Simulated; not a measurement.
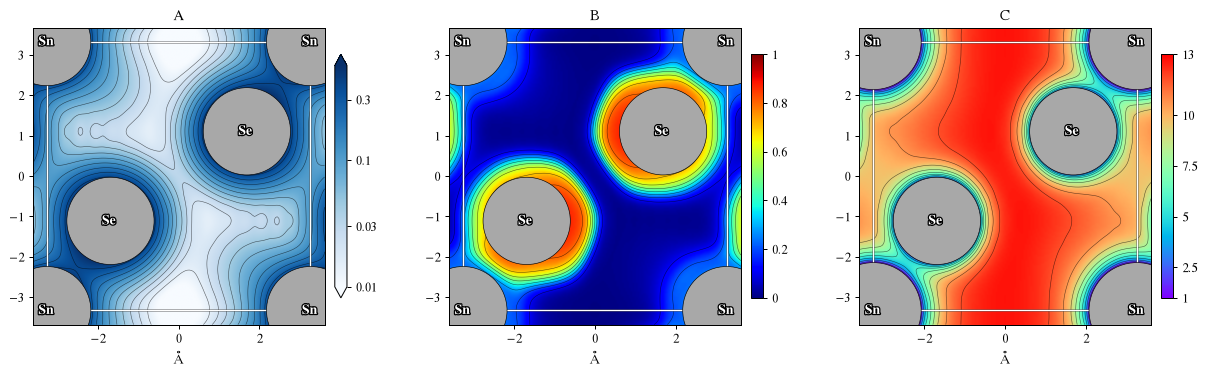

SnSe$_{2}$: 3 fields on the (110) plane of the conventional cell, with unlabelled colour scales. Grey discs cover the atomic cores.

Space group P-3m1; a cell that goes back to a database of computed crystals (as listed there, or changed since), not necessarily the ambient phase.

Method: DFT r2SCAN, scalar-relativistic, plane waves, PAW.

Q: The panels show electron localisation function, electrostatic potential energy of an electron and valence pseudo-density in some order. Assign them.

A: Panel A: valence pseudo-density. Panel B: electron localisation function. Panel C: electrostatic potential energy of an electron (low next to the atoms, rising into the space between them). From the grid: Sn–Se (2.72 Å): the density is about 0.4 e/Å³ at the midpoint; the ELF is about 0.65 at the midpoint.

A run of the r2SCAN cell relaxation behind this (3 atoms in its input) took 3.8 min on one thread of Intel Xeon at 2.5 GHz (Skylake/Cascade Lake), with a peak memory of 0.69 GiB. The host was shared with other jobs. The program was a development build.
